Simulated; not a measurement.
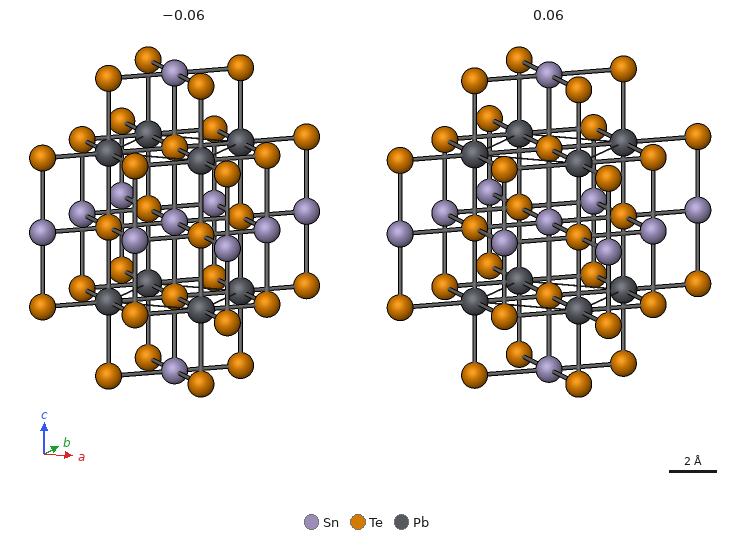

Solid SnTe2Pb (set up in P4/mmm), under biaxial strain in the a–b plane (c relaxed, atoms fixed by symmetry), with energies (extrapolated to zero smearing) counted from the relaxed crystal, which is the row at zero. The picture shows the first and the last member. Style: ball-and-stick. Shown: the cell of the calculation, slightly off an axis.

Computed with an electronic-structure code: DFT PBE, scalar-relativistic, plane waves, PAW. (plane-wave cutoff 420 eV; k-point mesh 8 × 8 × 6; occupations gaussian; smearing width 0.01 eV; no spin polarisation; force threshold 0.008 eV/Å)

```tsv
strain	energy (meV/atom)	a (Å)	c (Å)
−0.06	109.71	4.318	6.527
−0.04	44.88	4.409	6.516
−0.02	?	?	?
0.0	0.00	4.593	6.493
0.02	9.04	4.685	6.481
0.04	33.37	4.777	6.469
0.06	69.51	4.869	6.455
```

Question: Estimate the missing row from the others, and compare with the calculation.

Answer: A parabola through three neighbouring rows (−0.06, −0.04, 0.0) gives, with Lagrange weights, (−0.3333)(109.71) + (1.0000)(44.88) + (0.3333)(0.00) = 8.31 meV/atom. The calculation gives 10.45 meV/atom (a = 4.501 Å, c = 6.505 Å). The estimate is 2.14 meV/atom too low. From the first member to the last: Sn–Te 3.053 → 3.443 Å, Pb–Te 3.053 → 3.443 Å, Sn–Te 3.264 → 3.228 Å.

The whole series:

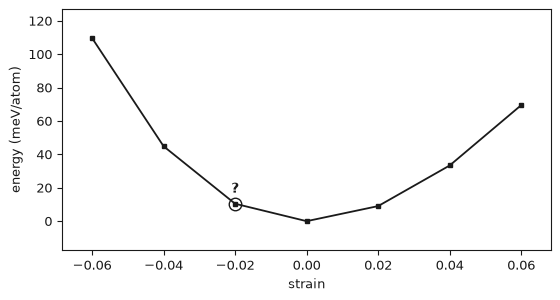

Wall time of the runs with 4 atoms in the input, where recorded: PBE single point, 21 s; PBE cell relaxation (6 runs), 64 to 98 s each. They ran on one thread of AMD EPYC 7R43 (Zen 3). Launch command: `dft run input.yaml --threads 1 --pin off --max-ram 2560MiB --backend cpu --events-out ev --progress --plain --runs-dir out`. Each time covers all that its run computed. The hosts were shared with other jobs. The program was a development build.
